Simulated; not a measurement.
# BN: 6 runs along one coordinate

System: BN (P-1, 4 atoms in the cell).
Method: DFT, PBE, all-electron PAW with datasets made for the crystal, scalar-relativistic, no spin polarisation.

The 6 runs differ only in the geometry, by a strain of the cell at fixed fractional positions. Against run 4, the strain is εxx = −0.01 η, εxy = η, εxz = η, εyy = −0.01 η, εyz = η and εzz = −0.01 η. The structure derives from an entry of the Crystallography Open Database.

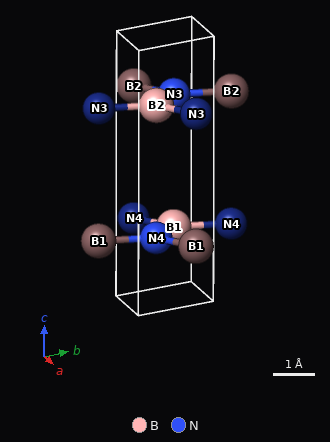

Figure 1. The structure of run 4 (ball-and-stick view of the cell of the calculation, seen slightly off an axis; neighbours outside the cell are drawn fainter; atoms are numbered from 1 in the order of the input).

### Input of run 4
```yaml
crystal:
  lattice:
    - [2.5039917043, 0.0125199585, 0.0125199585]
    - [-1.2411532501, 2.1622604475, 0.0045826229]
    - [0.033306, 0.033306, 6.6612]
  atoms:
    - { symbol: B, position: [0.3333333333, 0.6666666667, 0.25] }
    - { symbol: B, position: [0.6666666667, 0.3333333333, 0.75] }
    - { symbol: "N", position: [0.3333333333, 0.6666666667, 0.75] }
    - { symbol: "N", position: [0.6666666667, 0.3333333333, 0.25] }
kpoints:
  mp_grid: { grid: [11, 11, 4] }
scf:
  occupations: { method: fermi_dirac, width: 0.02 }
hamiltonian:
  xc: pbe
  pseudopotentials: { kind: all_electron, datasets: crystal }
output:
  forces: true
  stress: true
  eigenvalues: true
  efg: { contact_densities: true }
```

Command:
```bash
dft run input.yaml --threads 1 --pin off --max-ram 4096MiB --backend cpu --events-out ev --progress --plain --runs-dir out
```

Run 2 differs from it as follows:
```diff
-    - [2.5039917043, 0.0125199585, 0.0125199585]
-    - [-1.2411532501, 2.1622604475, 0.0045826229]
-    - [0.033306, 0.033306, 6.6612]
+    - [2.5039917043, -0.025039917, -0.025039917]
+    - [-1.2736810565, 2.1810403853, -0.0091652458]
+    - [-0.066612, -0.066612, 6.6612]
```

### Results, with one run withheld

```tsv
run	strain parameter η (%)	free energy per atom, from the lowest run given (meV)	pressure (GPa)	gap on the mesh (eV)
1	−1.9901	8.60	3.49	4.23
2	−1.4926	?	?	?
3	−0.9951	0.00	3.31	4.30
4	0.0000	0.01	3.31	4.30
5	0.4975	3.32	3.38	4.25
6	0.9951	8.87	3.50	4.20
```

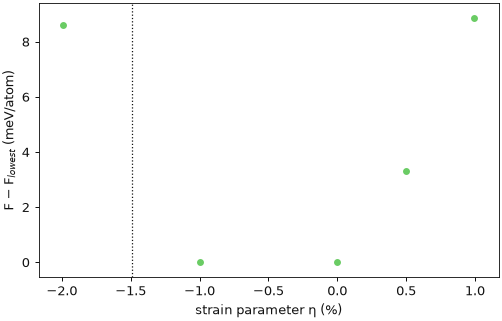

Figure 2. Free energy per atom of the runs given; the dotted line marks run 2.

What should run 2 give?

A cubic polynomial in the coordinate, fitted to the 5 runs given, misses them by under 0.01 meV per atom. With x = η + 0.2985, it reads F = −0.91087 + 1.7609 x + 4.4322 x² + 0.039916 x³ (meV per atom). At run 2 it gives 3.24 meV per atom, and the run itself gives 3.24. The fit has its minimum at η = −0.4977 %. The gap on the mesh lies between 4.20 eV (run 6) and 4.30 eV (run 3); run 2 has 4.26 eV. These are gaps of this functional on this mesh, which can miss the band edges; they aren't the measured gap.

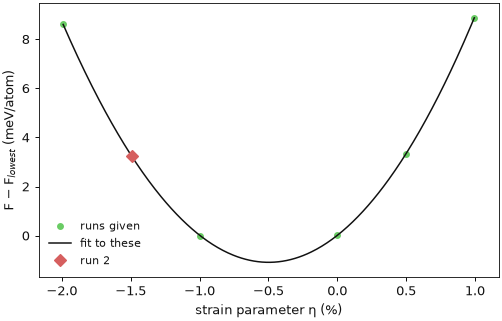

Figure 3. The fit and the withheld run.

### Output, shortened to warnings, some set-up lines, iterations and results (run 2)
```
Basis set: ecut = 580 eV, 1131 PW (Γ), exchange–correlation on 40×40×108 points (8 copies of the dense FFT grid, shifted against one another)
Symmetry: 2 space group operations
k-points: 243 of 484
Initial density: superposition of atomic densities (neutral atoms: chi_scale 0, normalization atom)
[...]
SCF iter   1: F=—  HF=-4340.763691 eV  |F-HF|=—  |Δ(HF+E_count)|=         —  Δρ=1.76e-1  dr2=1.05e1  ethr=6.54e-2  ⟨swp⟩=2.0  Hψ=17908  notcnv=0
SCF iter   2: F=—  HF=-4337.875145 eV  |F-HF|=—  |Δ(HF+E_count)|=    2.89e0  Δρ=7.42e-2  dr2=1.11e0  ethr=6.54e-2  ⟨swp⟩=3.2  Hψ=8171  notcnv=0  defer=18
SCF iter   3: F=—  HF=-4337.614373 eV  |F-HF|=—  |Δ(HF+E_count)|=   2.61e-1  Δρ=2.29e-2  dr2=1.27e-1  ethr=6.93e-3  ⟨swp⟩=3.2  Hψ=7569  notcnv=0  defer=33
SCF iter   4: F=—  HF=-4337.618576 eV  |F-HF|=—  |Δ(HF+E_count)|=   4.20e-3  Δρ=8.18e-3  dr2=1.74e-2  ethr=7.94e-4  ⟨swp⟩=3.4  Hψ=6378  notcnv=0  defer=139
SCF iter   5: F=—  HF=-4337.621080 eV  |F-HF|=—  |Δ(HF+E_count)|=   2.50e-3  Δρ=1.34e-3  dr2=3.97e-4  ethr=2.52e-6  ⟨swp⟩=3.2  Hψ=17875  notcnv=0  defer=57
SCF iter   6: F=—  HF=-4337.621254 eV  |F-HF|=—  |Δ(HF+E_count)|=   1.75e-4  Δρ=2.72e-4  dr2=1.54e-5  ethr=2.48e-6  ⟨swp⟩=2.9  Hψ=5370  notcnv=0  defer=40
SCF iter   7: F=—  HF=-4337.621282 eV  |F-HF|=—  |Δ(HF+E_count)|=   2.73e-5  Δρ=3.19e-5  dr2=6.38e-7  ethr=9.62e-8  ⟨swp⟩=3.1  Hψ=6492  notcnv=0  defer=25
SCF iter   8: F=—  HF=-4337.621282 eV  |F-HF|=—  |Δ(HF+E_count)|=   3.83e-8  Δρ=1.43e-5  dr2=3.03e-7  ethr=3.99e-9  ⟨swp⟩=3.1  Hψ=6398  notcnv=0  defer=22
SCF iter   9: F=-4337.621282 eV  HF=-4337.621282 eV  |F-HF|=9.22e-9  |Δ(HF+E_count)|=   8.44e-8  Δρ=4.51e-6  dr2=1.46e-8  ethr=1.89e-9  ⟨swp⟩=3.0  Hψ=5260  notcnv=0  defer=15
SCF 1 converged in 9 iterations: F = -4337.621284 eV  dr2 = 1.46e-8
  Residual-converged pass: ⟨swp⟩=3.9  Hψ=7412  notcnv=0  max |occ|·‖R‖ = 6.7e-6 eV (tolerance 6.7e-6 eV)  dr2=1.33e-8  dr2_onsite=2.53e-9  max |Δocc| = 0.0e0
SCF converged after 9 iterations
Free energy (F): -4337.621284 eV
Harris-Foulkes:  -4337.621284 eV  (|F-HF|=9.22e-9)
Internal energy: -4337.621284 eV  (E = F + TS)
E sigma→0 (E₀):  -4337.621284 eV
Past the cutoff: the bands carry plane waves up to 1.75 times it, of which those up to 1.5 times it add -0.000161 eV an atom, each by itself; the spheres take 0.000163 eV an atom off the energy for waves past 1.75 times it
By the cutoff:   a pressure is off by up to 0.008 GPa (1.2 times the spheres' own share and the shells' term, over an atom's volume, and 0.004 GPa: a bound that held against runs at twice the plane waves)
Past the cutoffs: a stress includes 0.0046 GPa for waves and charges beyond them, in addition to the slope of what the spheres take
In the spheres:  the bands' charges fall short by 7.3e-7 e at most (sound up to 1e-3), those of shells solved beside the bands by 1.0e-8 e (sound up to 5e-4)
Fermi energy:    7.081602 eV
--- Per-component energies (eV) ---
  E_band       = -35.462414
  E_kinetic    = 384.170875
  E_local      = -1212.097532  (includes V_loc(G=0)·N_el)
  E_nonlocal   = -5.815732
  E_hartree    = 456.036060
  E_xc         = -186.892731
  E_vxc        = -245.184977  (∫ρ·V_xc dr)
  E_paw        = -5257.437357  (= ΣΔE_a)
  E_vpaw       = -2083.170805  (= ΣTr[D̂ρ^β])
  E_ewald      = -730.147387
  E_smearing   = -0.000000  (= −TS)
  E_closure    = 2214.562519  (closes the sum)
  Σ components = -4337.621284   (vs F -4337.621284, Δ=-9.09e-13)
  The terms above E_closure are by the made datasets' own strengths, without shells solved beside the bands.
--- Forces (eV/Å), atoms counted from 1 ---
  atom   1  B      0.24949904     0.01230743    -0.00306882
  atom   2  B     -0.24949904    -0.01230743     0.00306882
  atom   3  N      0.25365719     0.01233782    -0.00233363
  atom   4  N     -0.25365719    -0.01233782     0.00233363
  max |Σ_I F_I| component: 0.00e0 eV/Å
--- Stress (GPa, compression-positive) ---
        3.627729       7.441675       0.007797
        7.441675       3.613996       0.007956
        0.007797       0.007956       2.886503
  P = ⅓ Tr σ = 3.3761 GPa (33.761 kbar)
  It holds what live shells' own plane waves past their cutoff add
--- PAW observables at the nuclei: V_zz in 10²¹ V/m², potentials from the cell's mean, atoms counted from 1 ---
  atom   1  B  V_zz =    +2.897539   η = 0.0547   by run symmetry: allowed
            electrostatic potential = -322.238278 V   contact ρ = 486.880761 e/Å³
  atom   2  B  V_zz =    +2.897539   η = 0.0547   by run symmetry: allowed
[...]
```

Timing: 6 timed runs behind this (inputs of 4 atoms) took 20 to 32 s of wall time each (median 26 s), on one thread of Intel Xeon 6975P-C (Granite Rapids). The hosts were shared, and the program was a development build.
